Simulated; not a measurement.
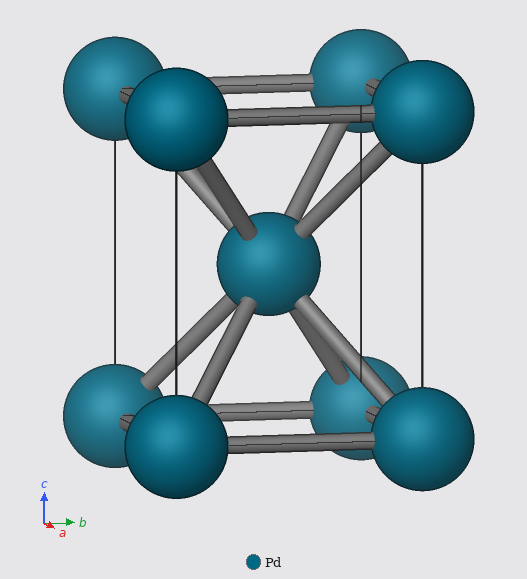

The image is a ball-and-stick drawing of a crystal, viewed slightly off an axis. The conventional unit cell is outlined; an atom on or near a face, edge or corner is repeated at each equivalent position. Cell: a = 2.829 Å, b = 2.829 Å, c = 3.680 Å, α = 90.00°, β = 90.00°, γ = 90.00°.

Caption:

The element is palladium. Space group I4/mmm (No. 139), lattice body-centred tetragonal. The cell holds two atoms. Around each Pd lie twelve Pd in a cuboctahedral arrangement at about 2.7 to 2.8 Å. The bonds build a three-dimensional framework.

The cell started as a structure based on an entry of the Materials Project. The cell was then strained or its atoms displaced on purpose. It went into a calculation with the program.

The PBEsol single point behind this (2 atoms in its input) took 6.9 s of wall time on 4 threads of Intel Xeon at 2.5 GHz (Skylake/Cascade Lake), with a peak memory of 0.44 GiB. The host was shared, so the time is rough. The program was a development build.
